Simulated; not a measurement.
# Energy of BaTiO3 along a shift of atoms along one path

System: BaTiO3 (R3m, 5 atoms in the cell).
Method: DFT PBE, scalar-relativistic, plane waves, PAW, no spin polarisation.

The 6 runs differ only in the geometry, by a shift of atoms along one path in a fixed cell. The shift s is measured from run 4: Ba1 moves along the Cartesian direction (0.00, 0.00, 1.00). The structure derives from an entry of the Crystallography Open Database.

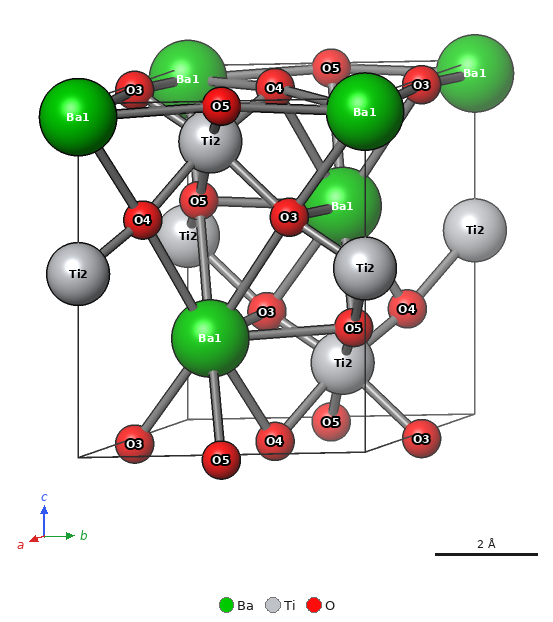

Figure 1. The structure of run 4 (ball-and-stick view of the cell 3 times as large as that of the calculation, set on its symmetry axes, seen slightly off an axis; atoms are numbered from 1 in the order of the input). An atom can appear more than once, as a periodic image.

**Input of run 4**
```yaml
crystal:
  lattice:
    - [2.863070691, 1.6529946342, 2.356300394]
    - [-2.863070691, 1.6529946342, 2.356300394]
    - [0.0, -3.3059892684, 2.356300394]
  atoms:
    - { symbol: Ba, position: [-0.0374848901, -0.0374848901, -0.0374848901] }
    - { symbol: Ti, position: [0.5191875227, 0.5191875227, 0.5191875227] }
    - { symbol: O, position: [0.4883938465, 0.4883938465, 0.9777702638] }
    - { symbol: O, position: [0.4883938465, 0.9777702638, 0.4883938465] }
    - { symbol: O, position: [0.9777702638, 0.4883938465, 0.4883938465] }
basis:
  ecutwfc: 420
kpoints:
  mp_grid: { grid: [6, 6, 6] }
hamiltonian:
  xc: pbe
scf:
  occupations: { method: gaussian, width: 0.05 }
output:
  forces: true
  stress: true
  eigenvalues: true
```

Command:
```bash
dft run input.yaml --threads 1 --pin off --max-ram 2560MiB --backend cpu --events-out ev --progress --plain --runs-dir out
```

Lattice vectors (Å) and fractional positions of run 4:
```
   2.863071    1.652995    2.356300
  -2.863071    1.652995    2.356300
   0.000000   -3.305989    2.356300
Ba -0.037485 -0.037485 -0.037485
Ti  0.519188  0.519188  0.519188
O   0.488394  0.488394  0.977770
O   0.488394  0.977770  0.488394
O   0.977770  0.488394  0.488394
```

Run 2 differs from it as follows:
```diff
-    - { symbol: Ba, position: [-0.0374848901, -0.0374848901, -0.0374848901] }
+    - { symbol: Ba, position: [-0.0693144481, -0.0693144481, -0.0693144481] }
```

**Results, with one run withheld**

```csv
run,shift s of Ba1 (Å),"free energy per atom, from the lowest run given (meV)",pressure (GPa),gap on the mesh (eV),force along the path (eV/Å)
1,−0.3000,211.80,7.98,2.38,4.734
2,−0.2250,?,?,?,?
3,−0.1500,99.73,3.93,2.55,2.861
4,0.0000,33.83,1.41,2.59,1.616
5,0.4500,0.00,0.98,2.63,−0.845
6,0.6000,41.46,3.15,2.60,−1.983
```

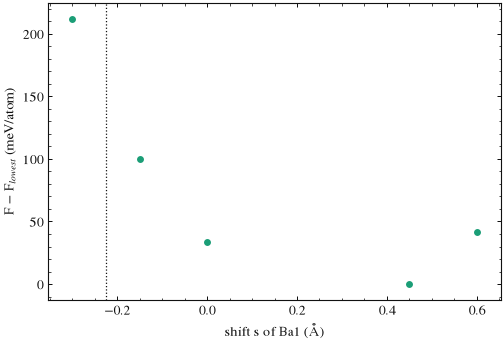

Figure 2. Free energy per atom of the runs given; the dotted line marks run 2.

Fit the runs given and predict run 2.

A cubic polynomial in the coordinate, fitted to the 5 runs given, misses them by at most 3.07 meV per atom. With x = s − 0.1200, it reads F = −2.02 − 194.27 x + 672.59 x² − 169.5 x³ (meV per atom). At run 2 it gives 152.02 meV per atom, and the run itself gives 148.76. The slope of the fit gives a force −dF/ds of 3.594 eV/Å along the path (summed over the atoms that move), and the printed forces give 3.704 eV/Å. The fit has its minimum at s = 0.2733 Å. The fit misses that run by 3.26 meV per atom. The gap on the mesh lies between 2.38 eV (run 1) and 2.63 eV (run 5); run 2 has 2.47 eV. These are gaps of this functional on this mesh, which can miss the band edges; they aren't the measured gap.

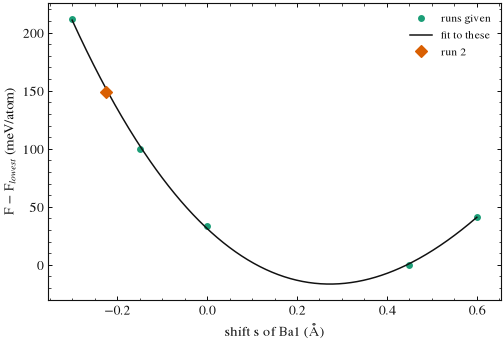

Figure 3. The fit and the withheld run.

**Output, shortened to warnings, some set-up lines, iterations and results (run 2)**
```
Basis set: ecut = 420 eV, 1333 PW (Γ), exchange–correlation on 60×60×60 points (8 copies of the dense FFT grid, shifted against one another)
Symmetry: 6 space group operations
k-points: 32 of 216 (time reversal used)
Initial density: superposition of atomic densities (neutral atoms: chi_scale 0, normalization atom), corrected by the library's trained network
[...]
SCF iter   1: F=—  HF=-10158.826777 eV  |F-HF|=—  |Δ(HF+E_count)|=         —  Δρ=1.83e-3  dr2=1.05e-3  ethr=1.77e-3  ⟨swp⟩=6.3  Hψ=4043  notcnv=0
SCF iter   2: F=—  HF=-10158.827386 eV  |F-HF|=—  |Δ(HF+E_count)|=   6.10e-4  Δρ=1.00e-3  dr2=4.10e-4  ethr=2.62e-6  ⟨swp⟩=2.0  Hψ=1671  notcnv=0
SCF iter   3: F=—  HF=-10158.827672 eV  |F-HF|=—  |Δ(HF+E_count)|=   2.85e-4  Δρ=2.43e-4  dr2=3.38e-5  ethr=1.02e-6  ⟨swp⟩=2.8  Hψ=1297  notcnv=0  defer=3
SCF iter   4: F=—  HF=-10158.827874 eV  |F-HF|=—  |Δ(HF+E_count)|=   2.02e-4  Δρ=6.32e-5  dr2=3.12e-6  ethr=8.44e-8  ⟨swp⟩=2.6  Hψ=1359  notcnv=0  defer=3
SCF iter   5: F=—  HF=-10158.827874 eV  |F-HF|=—  |Δ(HF+E_count)|=   2.18e-7  Δρ=1.66e-5  dr2=2.53e-7  ethr=7.80e-9  ⟨swp⟩=2.1  Hψ=1206  notcnv=0  defer=3
SCF iter   6: F=-10158.827874 eV  HF=-10158.827874 eV  |F-HF|=3.29e-9  |Δ(HF+E_count)|=   3.16e-8  Δρ=4.04e-6  dr2=8.75e-9  ethr=2.50e-10  ⟨swp⟩=8.6  Hψ=3807  notcnv=0
SCF 1 converged in 6 iterations: F = -10158.827874 eV  dr2 = 8.75e-9
SCF converged after 6 iterations
Free energy (F): -10158.827874 eV
Harris-Foulkes:  -10158.827874 eV  (|F-HF|=3.29e-9)
Internal energy: -10158.827874 eV  (E = F + TS)
E sigma→0 (E₀):  -10158.827874 eV
Fermi energy:    10.780473 eV
--- Per-component energies (eV) ---
  E_band       = -166.049208
  E_kinetic    = 971.982445
  E_local      = -2252.163177  (includes V_loc(G=0)·N_el)
  E_nonlocal   = 204.707624
  E_hartree    = 882.871465
  E_xc         = -491.656369
  E_vxc        = -546.342722  (∫ρ·V_xc dr)
  E_paw        = -6745.241039  (= ΣΔE_a)
  E_vpaw       = -309.983856  (= ΣTr[D̂ρ^β])
  E_aug_tail   = 0.007382  (compensation charges beyond the density's cutoff)
  E_ewald      = -2729.336206
  E_smearing   = -0.000000  (= −TS)
  E_closure    = -0.000000  (closes the sum)
  Σ components = -10158.827874   (vs F -10158.827874, Δ=0.00e0)
--- Forces (eV/Å), atoms counted from 1 ---
  atom   1  Ba     0.00000000     0.00000000     3.70426067
  atom   2  Ti    -0.00000000    -0.00000000    -2.24543386
  atom   3  O     -0.00000000     0.06479327    -0.48629724
  atom   4  O      0.05611261    -0.03239663    -0.48629724
  atom   5  O     -0.05611261    -0.03239663    -0.48629724
  max |Σ_I F_I| component: 6.49e-5 eV/Å
--- Stress (GPa, compression-positive) ---
        1.577799       0.000000       0.000000
        0.000000       1.577799      -0.000000
        0.000000      -0.000000      14.076472
  P = ⅓ Tr σ = 5.7440 GPa (57.440 kbar)
```

Run times: 6 timed runs behind this (PBE single point; inputs of 5 atoms) needed 4.5 to 4.8 s of wall time each (median 4.7 s), on one thread of Arm Neoverse V2. The hosts were shared, so the times are rough. The program was a development build.
